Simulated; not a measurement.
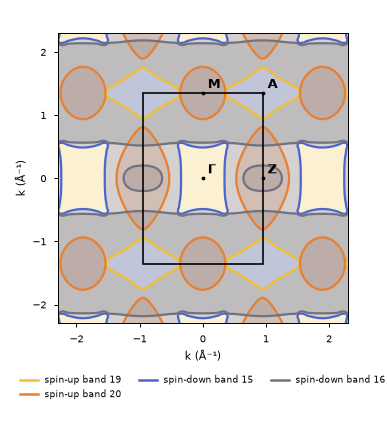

MnHg in space group P4/mmm: cut through the Fermi surface in the plane through Γ, Z and M, filled states shaded.

Method: DFT PBE, scalar-relativistic, plane waves, PAW; levels and slopes on a dense k mesh at the converged density. Collinear spin polarisation. The levels come from a k mesh of 24×24×24 points. Cell and positions as given, without relaxation.

> At which labelled points is each band filled?

| band | Γ | Z | M | A |
| --- | --- | --- | --- | --- |
| spin-up band 19 | filled | filled | filled | empty |
| spin-up band 20 | empty | filled | filled | empty |
| spin-down band 15 | empty | filled | filled | filled |
| spin-down band 16 | empty | filled | filled | filled |

The run ends with a net moment of 3.9 μB a cell, the order reached from its starting moments, not necessarily the lowest. Spin-orbit coupling is left out; with Hg it can split, shift or remove sheets.

Timing: the run behind this (2 atoms in its input) took 94 s of wall time on one thread of Arm Neoverse V2, with a peak memory of 1 GiB. The host was shared, so the time is rough. The program was a development build.
